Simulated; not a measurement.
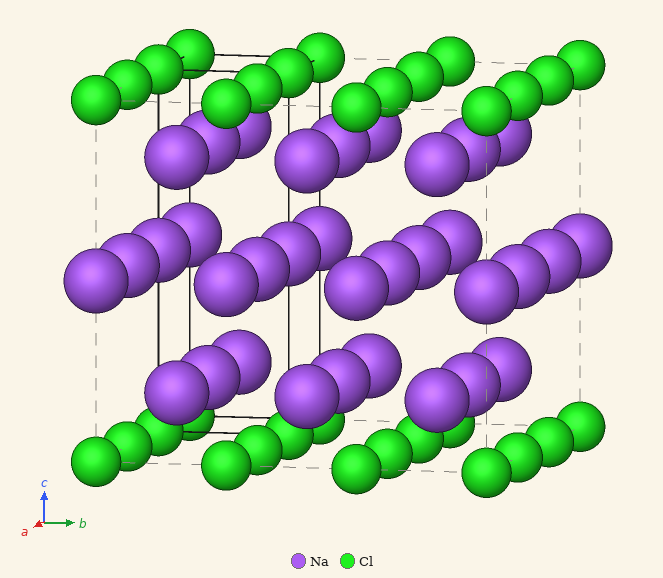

This spheres-only model is shown slightly off an axis. One conventional unit cell is drawn solid; the view covers 3×3×1 cells. Cell: a = 3.486 Å, b = 3.486 Å, c = 9.487 Å, α = 90.00°, β = 90.00°, γ = 90.00°.

What structure is drawn here?

Formula: Na3Cl. Its lattice is primitive tetragonal, its space group P4/mmm (No. 123). With Z = 1, the cell contains 3 Na, 1 Cl. Each Cl has eight Na in a cubic arrangement at about 3.0 Å. Na takes two kinds of site: 1b with no bonds drawn; 2h with four Cl at about 3.0 Å.

Origin of the cell: a structure listed in the Materials Project. Earlier steps of the study may have refined or changed the cell and positions. The program was used for an electronic-structure calculation on it.

Timing: the LDA+U single point behind this (4 atoms in its input) needed 6.8 s of wall time on one thread (processor not recorded). The program was a development build.
